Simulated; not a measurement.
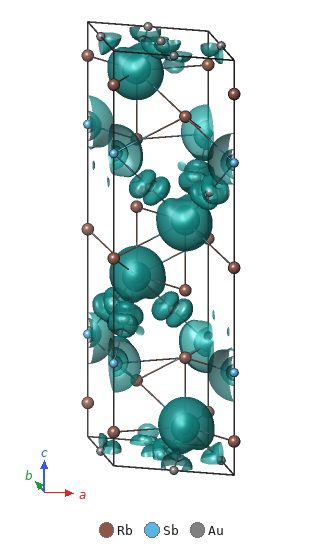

Rb₃Sb₂Au₃. Density of the Kohn–Sham states from −0.6 to 0.0 eV about the valence-band maximum (the top of the valence band), scaled to one electron a cell: teal surface at 0.01 1/Å³, in the conventional cell seen slightly off an axis.

Space group R-3m; not relaxed (largest force 0.8 eV/Å); the calculation finds a residual pressure of about 3 GPa at this fixed cell. Spin-orbit coupling, left out here, splits and shifts the levels of such heavy elements, by tenths of an eV up to several eV.

Method: DFT PBE, scalar-relativistic, plane waves, PAW.

Core electrons are frozen (PAW), so the fields are smoothed inside the atomic spheres.

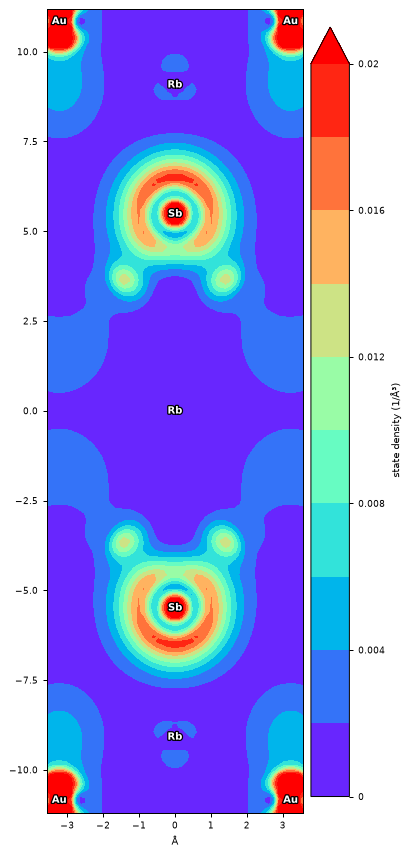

The same field as a map on the (010) plane of the conventional cell.

**What is the character of these states?**

Projected on a minimal set of atomic orbitals (Löwdin), they are Sb 5p (70 %) and Au 5d (20 %). In space (atomic cells sized by Bader volumes) the density divides as Sb about 55 %, Au about 35 % and Rb about 10 %.

Run time: 27 s on 2 threads of Arm Neoverse V1, with other jobs on the host, peak memory 0.88 GiB.
